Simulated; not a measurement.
# Nudged elastic band of Si8O15 (part 3 of 3)

The same run, continued: Si8O15 (defect cell, 23 atoms in the cell); DFT PBE-D3(BJ), scalar-relativistic, plane waves, PAW, PAW set soft_1, no spin polarisation; cutoff 420 eV, 2×2×2 k-mesh, Fermi–Dirac smearing of 0.05 eV. The structure derives from an entry of the Crystallography Open Database. It belongs to a series of runs on one base structure; here: band between the two ends.

Geometry of the input (Å; fractional positions):
```
-4.2244  -4.2244  0.0000
4.2244  -4.2244  0.0000
0.0000  0.0000  5.3792
Si 0.5014  0.4998  0.0014
Si -0.0014  0.4998  0.2522
O  0.1927  0.4998  0.0014
O  -0.0062  0.1931  0.2534
O  0.8064  0.4998  0.0014
O  -0.0062  0.8066  0.2534
Si 0.5004  0.4998  0.5014
Si -0.0014  0.4998  0.7506
O  0.1926  0.4998  0.5014
O  -0.0062  0.1931  0.7494
O  0.8062  0.4998  0.5014
O  -0.0062  0.8066  0.7494
Si -0.0004  -0.0002  0.0014
Si 0.5056  -0.0002  0.2604
O  0.6954  -0.0002  0.0014
O  0.5012  0.6929  0.2533
O  0.3072  -0.0002  0.0014
O  0.5012  0.3067  0.2533
Si 0.0035  -0.0002  0.5014
Si 0.5056  -0.0002  0.7423
O  0.5012  0.6929  0.7495
O  0.2993  -0.0002  0.5013
O  0.5012  0.3067  0.7495
```

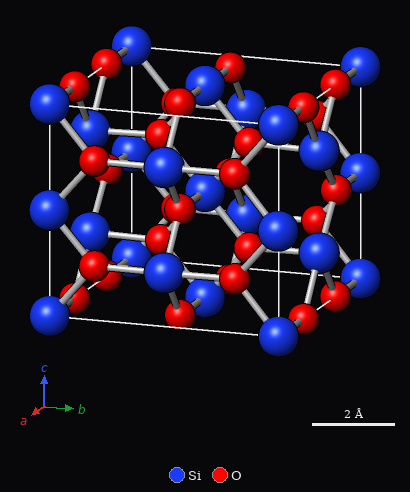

Fig. 1: The input geometry (ball-and-stick view of the cell of the calculation, seen slightly off an axis). An atom can appear more than once, as a periodic image.

Output, continued
```
  k-point 0: bands = ["-13.1575", "-11.6154", "-11.2556", "-10.7523", "-10.3341", "-10.0135", "-9.7199", "-9.5196", "-9.4449", "-9.2054", "-9.0879", "-9.0419", "-8.5861", "-8.3619", "-8.2326", "-1.6472", "-1.5655", "-0.2901", "-0.0241", "0.5507", "1.5975", "1.8265", "1.8281", "2.3636", "2.5407", "2.5627", "2.6871", "2.8763", "3.1317", "3.4197", "3.4561", "3.5800", "3.8406", "4.2754", "4.4513", "4.6540", "4.9166", "5.0543", "5.2084", "5.2313", "5.2485", "6.0269", "6.0340", "6.3636", "6.4777", "6.6961", "6.7192", "6.7857", "7.0775", "7.0958", "7.1305", "7.4507", "7.5819", "7.6384", "7.6675", "7.8354", "8.1789", "8.3148", "8.6521", "9.2732", "12.1242", "14.1405", "15.0831", "15.6350", "16.5934", "17.0758", "17.2350", "17.2549", "18.0061", "18.2377", "18.4514", "18.6361", "18.7255", "19.4594", "20.1360", "20.2132", "20.4488", "20.5449", "20.9667", "21.2797", "21.4487", "21.4985", "21.9425", "22.0416"]
  k-point 1: bands = ["-12.8876", "-11.7565", "-11.0664", "-10.8030", "-10.7484", "-10.4394", "-9.7945", "-9.2051", "-9.0492", "-8.9756", "-8.9741", "-8.8407", "-8.8369", "-8.7964", "-8.5294", "-1.7155", "-0.3377", "-0.3094", "0.2412", "0.4543", "1.7441", "2.0969", "2.1099", "2.5801", "2.7109", "3.2093", "3.2492", "3.2715", "3.7354", "3.7846", "3.8631", "3.8930", "4.0203", "4.0362", "4.0698", "4.3709", "4.5175", "4.5437", "4.6752", "4.6860", "4.8146", "4.9921", "5.2488", "5.2840", "5.3650", "5.4086", "5.4229", "6.9946", "7.0460", "7.1522", "7.1950", "7.6945", "7.8956", "7.9747", "8.0681", "8.1394", "8.3443", "8.4633", "8.5021", "8.9536", "13.1804", "14.5296", "15.3421", "16.1368", "16.5049", "16.8774", "17.1796", "17.6653", "18.6711", "18.9162", "19.3898", "19.4196", "20.2901", "20.3699", "20.4041", "20.5906", "20.8235", "20.9111", "21.0299", "21.2382", "21.5522", "21.8732", "22.0459", "22.0719"]
  k-point 2: bands = ["-12.9441", "-11.9837", "-11.0741", "-10.7441", "-10.3529", "-10.3272", "-9.8670", "-9.7285", "-9.4132", "-9.2161", "-8.7687", "-8.7178", "-8.4303", "-8.3651", "-8.3646", "-1.1397", "-0.8432", "-0.5919", "-0.2512", "0.6168", "1.0736", "1.8833", "2.0007", "2.0980", "2.2216", "2.2696", "2.3006", "2.4603", "2.8189", "3.0037", "3.2437", "3.4025", "3.7656", "4.4188", "4.7734", "4.9406", "5.2221", "5.2527", "5.5076", "5.8271", "5.9619", "6.1665", "6.2062", "6.5235", "6.6122", "6.6897", "6.8138", "6.9443", "7.1440", "7.1471", "7.2460", "7.3478", "7.3602", "7.5451", "7.6280", "7.6561", "7.7696", "8.0435", "8.3315", "8.9040", "12.5303", "14.3395", "15.7496", "16.0575", "16.9578", "17.1209", "17.3751", "17.5258", "17.9017", "18.0120", "18.4057", "18.5232", "18.8662", "19.3107", "19.3907", "19.4134", "19.8109", "20.2623", "20.9516", "21.2269", "21.4122", "21.5593", "21.7931", "21.8295"]
  k-point 7: bands = ["-12.5812", "-11.3882", "-11.3669", "-10.9418", "-10.7348", "-10.7098", "-10.5761", "-9.8119", "-9.5512", "-8.8938", "-8.4872", "-8.4549", "-8.3985", "-8.3717", "-8.2417", "-0.7124", "0.2399", "0.6266", "0.7754", "0.9283", "1.0379", "1.1027", "1.2134", "1.3068", "1.9264", "2.0589", "2.1619", "2.4286", "2.5113", "2.6227", "3.0623", "4.3072", "4.3266", "4.3274", "4.3488", "4.6385", "5.2369", "5.3907", "5.4906", "5.6519", "5.9126", "5.9718", "6.1557", "6.1899", "6.2955", "6.3943", "6.4427", "6.4814", "6.5594", "6.5962", "6.6902", "7.3665", "7.4243", "7.6790", "7.8708", "7.9505", "8.1471", "8.2672", "8.3635", "8.5215", "13.5338", "13.7097", "15.2699", "17.0740", "17.6706", "18.2118", "18.4332", "18.4377", "18.5096", "18.5339", "18.6546", "18.7796", "19.1360", "19.9318", "20.0622", "20.1423", "20.3581", "20.3898", "20.3998", "20.7805", "20.9711", "21.5571", "21.7307", "21.7861"]
this run last wrote the band of iteration 25 to [file]; this run last wrote the band within `neb.f_tol` of iteration 24 to [file]
--- NEB band (7 images, 25 band iterations, 950 SCF iterations) ---
  forward barrier  = 5.147435 eV
  backward barrier = 5.147456 eV
  lagrangian_above_aufbau_ev (what the smearing adds, to first order; not taken off the barriers): saddle image -0.001375 eV, end points -0.000000 and -0.000000 eV
  climbing image's point = a first-order saddle point (lowest curvatures found: -19.18 and 0.44 eV/Å²)
  energies are F+E_penalty+E_count in eV, relative to image 0
  image     s (Å)  Δ vs image 0  max|band force component| (eV/Å)
      0    0.0000      0.000000                                 —
      1    0.5413      0.080299                          6.384e-4
      2    1.0828      2.362389                          1.385e-2
  *   3    1.6242      5.147435                          2.520e-2
      4    2.1642      2.371956                          1.321e-2
      5    2.7042      0.082589                          6.595e-4
      6    3.2442     -0.000021                                 —
  saddle-point geometry (image 3):
  cell:  # Å, volume = 191.9896 Å³
    - [-4.2244, -4.2244, 0.0]
    - [4.2244, -4.2244, 0.0]
    - [0.0, 0.0, 5.3792]
  atoms:
    - { symbol: Si, position: [0.4996955602717382, 0.49965615911702943, 0.0006830450326108763] }
    - { symbol: Si, position: [-0.0002915162755440792, 0.4999599450788034, 0.24672132570959943] }
    - { symbol: O, position: [0.19612143976640456, 0.5002608108189812, 0.0006804015329024573] }
    - { symbol: O, position: [-0.00025950275592405425, 0.19846576152604856, 0.23682509201063306] }
    - { symbol: O, position: [0.8032822588641833, 0.500261391498805, 0.0006825147835828191] }
    - { symbol: O, position: [-0.00025833434328004223, 0.8015261889906062, 0.2369970050362465] }
    - { symbol: Si, position: [0.49969728703629923, 0.49892798695389773, 0.5006794039238573] }
    - { symbol: Si, position: [-0.0002926375776610701, 0.4999614735255361, 0.7546412668076977] }
    - { symbol: O, position: [0.19375963912335759, 0.49990216161508305, 0.5006819074136147] }
    - { symbol: O, position: [-0.00026238859121764657, 0.19846649597096572, 0.7645374086924708] }
    - { symbol: O, position: [0.8056446282948568, 0.49990249795304914, 0.5006799037321058] }
    - { symbol: O, position: [-0.0002612597689264362, 0.8015261128562478, 0.7643651587374678] }
    - { symbol: Si, position: [-0.0002905156514297647, -3.945752894706807e-5, 0.0006807618274038437] }
    - { symbol: Si, position: [0.4996757772299638, -0.0016917909480308468, 0.22053708705924388] }
    - { symbol: O, position: [0.6965869353321427, -0.0002568302021319635, 0.0006871547055233891] }
    - { symbol: O, position: [0.4996902600637334, 0.6939669054607895, 0.2443953234216038] }
    - { symbol: O, position: [0.3028118792363719, -0.0002559189351712121, 0.0006716455224200065] }
    - { symbol: O, position: [0.49969029199331894, 0.30638041541702543, 0.24371448757671713] }
    - { symbol: Si, position: [-0.0005176590189634201, 1.3726517675846238e-5, 0.5006814123152923] }
    - { symbol: Si, position: [0.4996947530279712, -0.0016770023325571592, 0.7808218624927363] }
    - { symbol: O, position: [0.49969518005247, 0.6939693209506079, 0.7569658439587721] }
    - { symbol: O, position: [0.4998432221914318, 0.0021843814011717755, 0.5007182642872795] }
    - { symbol: O, position: [0.4996952064987028, 0.30637521929451406, 0.75764847842022] }
```

The last band as extended XYZ (Å, eV, eV/Å)
```
23
Lattice="-4.2244 -4.2244 0.0000 4.2244 -4.2244 0.0000 0.0000 0.0000 5.3792" Properties=species:S:1:pos:R:3:forces:R:3 image=0 energy=-13622.18893
Si   -0.0066   -4.2295    0.0073   -0.0001   0.0010  -0.0001
Si    2.1173   -2.1055    1.3564   -0.0002   0.0002  -0.0011
O     1.2975   -2.9253    0.0074    0.0034   0.0037   0.0000
O     0.8417   -0.7895    1.3630    0.0015   0.0008   0.0006
O    -1.2951   -5.5178    0.0073   -0.0008  -0.0009   0.0003
O     3.4333   -3.3811    1.3630    0.0001   0.0019   0.0007
Si   -0.0027   -4.2254    2.6969    0.0000  -0.0003   0.0000
Si    2.1173   -2.1055    4.0375    0.0004   0.0000   0.0010
O     1.2980   -2.9249    2.6969   -0.0014  -0.0007   0.0003
O     0.8417   -0.7895    4.0309    0.0014   0.0003  -0.0008
O    -1.2945   -5.5173    2.6969   -0.0043  -0.0034   0.0007
O     3.4333   -3.3811    4.0310    0.0002   0.0018  -0.0008
Si    0.0011    0.0027    0.0074   -0.0014  -0.0019  -0.0011
Si   -2.1365   -2.1350    1.4005   -0.0078  -0.0075  -0.0041
O    -2.9384   -2.9368    0.0073   -0.0008  -0.0007   0.0002
O     0.8096   -5.0445    1.3623   -0.0021   0.0031  -0.0020
O    -1.2985   -1.2968    0.0073    0.0004   0.0004  -0.0002
O    -0.8217   -3.4132    1.3623    0.0033  -0.0020  -0.0016
Si   -0.0158   -0.0140    2.6970    0.0168   0.0141  -0.0011
Si   -2.1367   -2.1351    3.9931   -0.0068  -0.0074   0.0049
O     0.8096   -5.0445    4.0316   -0.0013   0.0024   0.0016
O    -1.2651   -1.2634    2.6969   -0.0026  -0.0031   0.0014
O    -0.8216   -3.4131    4.0316    0.0019  -0.0019   0.0012
23
Lattice="-4.2244 -4.2244 0.0000 4.2244 -4.2244 0.0000 0.0000 0.0000 5.3792" Properties=species:S:1:pos:R:3:forces:R:3 image=2 energy=-13619.82654
Si    0.0051   -4.2170    0.0049   -0.0896  -0.1019   0.0003
Si    2.1156   -2.1083    1.3379   -0.1268  -0.1273   0.1226
O     1.2948   -2.9309    0.0049   -0.0264  -0.0182  -0.0004
O     0.8066   -0.8439    1.3152   -0.5902  -0.2407   0.5185
O    -1.2867   -5.5130    0.0049   -0.2447  -0.2429  -0.0008
O     3.3798   -3.4179    1.3161   -0.2470  -0.5942   0.5190
Si    0.0045   -4.2123    2.6945   -0.0559  -0.0808  -0.0004
Si    2.1156   -2.1083    4.0511   -0.1267  -0.1273  -0.1225
O     1.2977   -2.9254    2.6945   -0.1016  -0.0989   0.0004
O     0.8065   -0.8439    4.0739   -0.5884  -0.2426  -0.5189
O    -1.2892   -5.5124    2.6945   -0.1228  -0.1227   0.0007
O     3.3798   -3.4179    4.0729   -0.2490  -0.5923  -0.5193
Si   -0.0228   -0.0221    0.0049   -0.4700  -0.4698   0.0005
Si   -2.1630   -2.1527    1.2386   -0.7426  -0.7966   0.6716
O    -2.9633   -2.9602    0.0050   -0.4186  -0.4149  -0.0001
O     0.8144   -5.0421    1.3210   -0.2409  -0.1565   0.0674
O    -1.3045   -1.3018    0.0048   -0.4715  -0.4684   0.0000
O    -0.8181   -3.4107    1.3179   -0.1773  -0.2341   0.0765
Si    0.1962    0.1967    2.6945    2.3681   2.3721   0.0009
Si   -2.1631   -2.1528    4.1502   -0.7419  -0.7961  -0.6798
O     0.8144   -5.0421    4.0680   -0.2404  -0.1567  -0.0682
O    -1.7922   -1.8056    2.6944    3.8818   3.9444   0.0095
O    -0.8181   -3.4107    4.0711   -0.1776  -0.2335  -0.0773
23
Lattice="-4.2244 -4.2244 0.0000 4.2244 -4.2244 0.0000 0.0000 0.0000 5.3792" Properties=species:S:1:pos:R:3:forces:R:3 image=4 energy=-13619.81697
Si   -0.0046   -4.2273    0.0025    0.1000   0.0883   0.0000
Si    2.1109   -2.1135    1.3354    0.1284   0.1281   0.1225
O     1.2913   -2.9355    0.0025    0.2441   0.2458  -0.0011
O     0.8465   -0.8047    1.3125    0.2457   0.5950   0.5184
O    -1.2907   -5.5171    0.0025    0.0184   0.0266  -0.0006
O     3.4203   -3.3777    1.3135    0.5991   0.2522   0.5187
Si   -0.0093   -4.2266    2.6921    0.0800   0.0557  -0.0003
Si    2.1109   -2.1135    4.0487    0.1283   0.1280  -0.1225
O     1.2907   -2.9331    2.6920    0.1239   0.1239   0.0010
O     0.8465   -0.8046    4.0716    0.2477   0.5926  -0.5193
O    -1.2963   -5.5199    2.6920    0.0993   0.1020   0.0005
O     3.4204   -3.3778    4.0706    0.5966   0.2542  -0.5196
Si    0.0246    0.0248    0.0024    0.4712   0.4712   0.0005
Si   -2.0687   -2.0590    1.2362    0.7986   0.7442   0.6748
O    -2.9198   -2.9177    0.0025    0.4672   0.4704   0.0003
O     0.8205   -5.0365    1.3186    0.1550   0.2398   0.0675
O    -1.2614   -1.2589    0.0024    0.4145   0.4181  -0.0002
O    -0.8109   -3.4040    1.3154    0.2330   0.1757   0.0768
Si   -0.1925   -0.1926    2.6920   -2.3881  -2.3845   0.0003
Si   -2.0688   -2.0591    4.1479    0.7973   0.7428  -0.6811
O     0.8205   -5.0366    4.0655    0.1550   0.2397  -0.0682
O    -2.4159   -2.4298    2.6919   -3.9482  -3.8856   0.0091
O    -0.8109   -3.4040    4.0687    0.2330   0.1757  -0.0775
23
Lattice="-4.2244 -4.2244 0.0000 4.2244 -4.2244 0.0000 0.0000 0.0000 5.3792" Properties=species:S:1:pos:R:3:forces:R:3 image=6 energy=-13622.18895
Si    0.0084   -4.2160    0.0000    0.0021   0.0021   0.0000
Si    2.1087   -2.1157    1.3490   -0.0017  -0.0017   0.0009
O     1.2967   -2.9277    0.0000    0.0022   0.0022   0.0000
O     0.7926   -0.8402    1.3556    0.0026   0.0008   0.0008
O    -1.2959   -5.5203    0.0000    0.0006   0.0006   0.0000
O     3.3842   -3.4318    1.3556    0.0008   0.0026   0.0008
Si    0.0041   -4.2203    2.6896    0.0034   0.0034   0.0000
Si    2.1087   -2.1157    4.0302   -0.0017  -0.0017  -0.0009
O     1.2963   -2.9281    2.6896    0.0023   0.0023   0.0000
O     0.7926   -0.8402    4.0236    0.0026   0.0008  -0.0008
O    -1.2962   -5.5206    2.6896    0.0002   0.0002   0.0000
O     3.3842   -3.4318    4.0236    0.0008   0.0026  -0.0008
Si    0.0015    0.0015    0.0000   -0.0084  -0.0084   0.0000
Si   -2.0858   -2.0858    1.3932    0.0010   0.0010   0.0006
O    -2.9242   -2.9242    0.0000    0.0015   0.0015   0.0000
O     0.8235   -5.0321    1.3549   -0.0034  -0.0001  -0.0003
O    -1.2841   -1.2841    0.0000   -0.0007  -0.0007   0.0000
O    -0.8077   -3.4009    1.3549   -0.0001  -0.0034  -0.0003
Si    0.0162    0.0162    2.6896   -0.0018  -0.0018   0.0000
Si   -2.0858   -2.0858    3.9860    0.0010   0.0010  -0.0006
O     0.8235   -5.0321    4.0243   -0.0034  -0.0001   0.0003
O    -2.9575   -2.9575    2.6896    0.0002   0.0002   0.0000
O    -0.8077   -3.4009    4.0243   -0.0001  -0.0034   0.0003
```

Results in brief

- outcome: converged
- highest image above the start: 5.147 eV
- highest image above the end: 5.147 eV
- electrons treated: 122
- hardware: 1 thread of Arm Neoverse V2, 24 GiB of memory available, shared host
- wall time: 14 min
- peak memory: 0.74 GiB

Remarks

The k-point mesh may be coarse for a cell of this size, so the results may not be converged.
